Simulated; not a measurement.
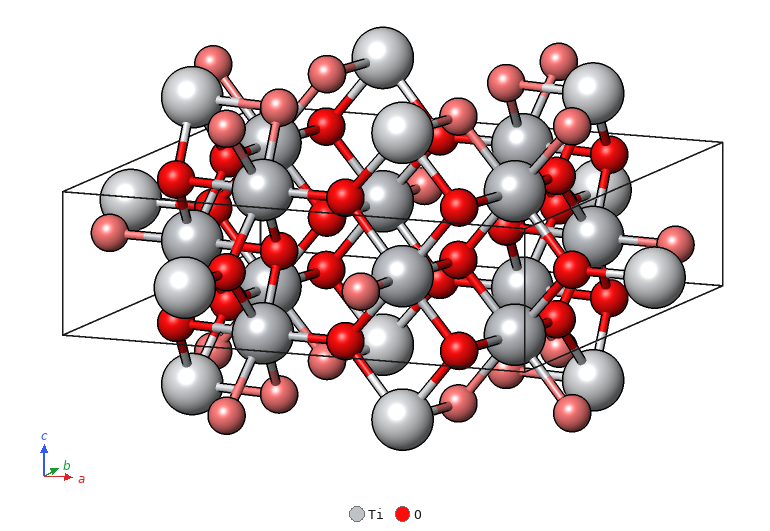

An orthographic ball-and-stick view of the structure, slightly off an axis. Atoms at the boundary of the conventional unit cell (the box) are drawn once for each face, edge or corner they touch. Bonded atoms from the next cells complete the picture, in fainter colours.

TiO2, space group I4/m (No. 87), a = 10.194 Å, b = 10.194 Å, c = 2.960 Å, α = 90.00°, β = 90.00°, γ = 90.00°. Starting structure: a structure listed in the Materials Project. Earlier steps of the study, as a rule a relaxation of our own, may have changed the cell and positions, so they can lie some per cent off the listed ones. It was run through an electronic-structure code as a DFT input.

This one geometry was computed with an electronic-structure code (DFT, plane waves, PAW) at four levels of theory: HSE06, r2SCAN, PBE0 and PBE. It was relaxed beforehand with r2SCAN.

Which level gives the highest pressure at this volume, and what does that say about its equilibrium volume?

Answer. Highest: PBE (4.0 GPa), which points to the largest equilibrium volume. Lowest, with the smallest volume: HSE06 (-2.3 GPa) and PBE0 (-2.4 GPa). Levels within 0.5 GPa of each other can't be told apart.

How does the band gap change with the level of theory?

Answer. PBE: a gap of 2.67 eV, indirect; r2SCAN: a gap of 3.04 eV, indirect; HSE06: a gap of 4.21 eV, indirect; PBE0: a gap of 4.97 eV, indirect.

Collect the results in a table.

Answer.
| level | cutoff (eV) | k-mesh of the run's cell | gap (eV) | pressure (GPa) |
| --- | --- | --- | --- | --- |
| HSE06 | 420 | 6×6×6 | 4.21 | -2.3 |
| r2SCAN | 500 | 10×10×10 | 3.04 | 0.0 |
| PBE0 | 420 | 6×6×6 | 4.97 | -2.4 |
| PBE | 420 | 10×10×10 | 2.67 | 4.0 |

Gaps are taken on the k-mesh, the band path or extra points of each run.

Wall-clock times with 12 atoms in the input: r2SCAN single point, 24 s; PBE band structure, 25 s; HSE06 single point, 5.2 min; PBE0 single point, 6.5 min. They ran on one NVIDIA H100 GPU, with 2 threads of AMD EPYC 7R13 (Zen 3). Each time covers all that its run computed. The hosts were shared with other jobs. The program was a development build.
